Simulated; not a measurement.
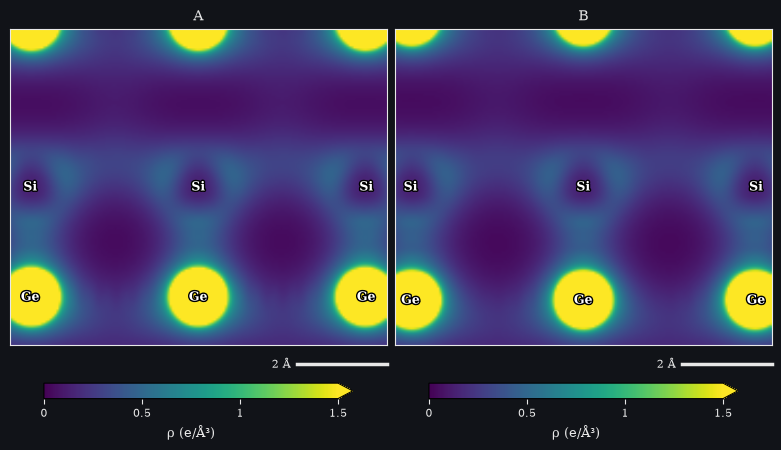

SiGe. The valence charge density (pseudo) of two cells that differ in size, on the (010) plane of each (indices in the axes of the calculation cell), at one length scale and on one colour scale: B has 20.7 Å³ an atom and A 19.1.

These are results of an electronic-structure code, DFT LDA, scalar-relativistic, plane waves, PAW, not measurements.

Core electrons are frozen (PAW), and the valence fields are smoothed inside the atomic spheres.

Question: What changes from the larger cell to the smaller?

Answer: From the larger cell to the smaller, one Si–Ge contact goes from 2.54 to 2.47 Å, and the density at its midpoint from 0.44 to 0.48 e/Å³; the pressure goes from 0.8 to 10 GPa.

PAW datasets: the set soft_1.

Cost: of two timed runs behind this (LDA single point; inputs of 4 atoms), the shorter needed 32 s of wall time and the longer 38 s, on one thread of Arm Neoverse N1. The hosts were shared, so the times are rough. The program was a development build.
